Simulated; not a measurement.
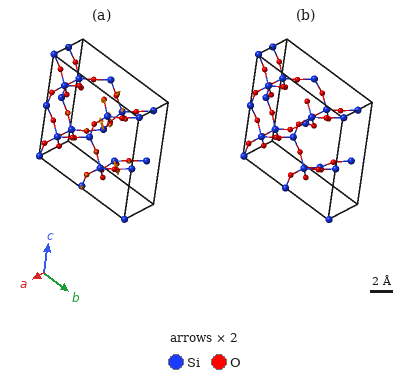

The structure of a defect cell of composition Si16O31 (cell charge +2) before (left) and after (right) a relaxation, at one scale. The orange arrows give the displacements, magnified 2 times.

Style: ball-and-stick. Shown: the cell of the calculation (origin shifted), slightly off an axis.

Case: O vacancy (site d), charge +2, atoms relaxed at the host's cell.

Computed with an electronic-structure code, DFT PBE, scalar-relativistic, plane waves, PAW. (plane-wave cutoff 420 eV; k-point mesh 2 × 2 × 2; occupations gaussian; smearing width 0.01 eV; no spin polarisation; atoms relaxed in a fixed cell; force threshold 0.025 eV/Å; at most 45 steps)

> Summarise the run.

The largest moves, 0.60 Å, are those of Si atoms. Largest moves by element: Si 0.60 Å, O 0.54 Å. The cell doesn't change. Some distances before and after: O–Si 1.598 → 1.562 Å, O–Si 1.661 → 1.687 Å, O–Si 1.623 → 1.635 Å, O–Si 1.615 → 1.605 Å. Among the angles between lasting bonds that change: Si–O–Si 149.4° → 127.8°, Si–O–Si 157.3° → 143.9°, O–Si–O 109.2° → 101.5°. After 12 accepted moves (13 points after the start) the energy has fallen by 1.925 eV per cell of the calculation. Largest force component: 2 eV/Å at the start, 0.017 eV/Å at the end. The line search rejected the trial step at point 4 of the run, counted from 0.

Limits of the set-up: the cell is charged, on a uniform background, and energies carry no finite-size correction.

The PBE relaxation behind this (47 atoms in its input) took 5 min of wall time on 4 threads of Arm Neoverse V1, with a peak memory of 3 GiB. The command was `dft run input.yaml --threads 4 --pin off --max-ram 10240MiB --backend cpu --events-out ev --progress --plain --runs-dir out`. The machine was shared, so the time is rough. The program was a development build.
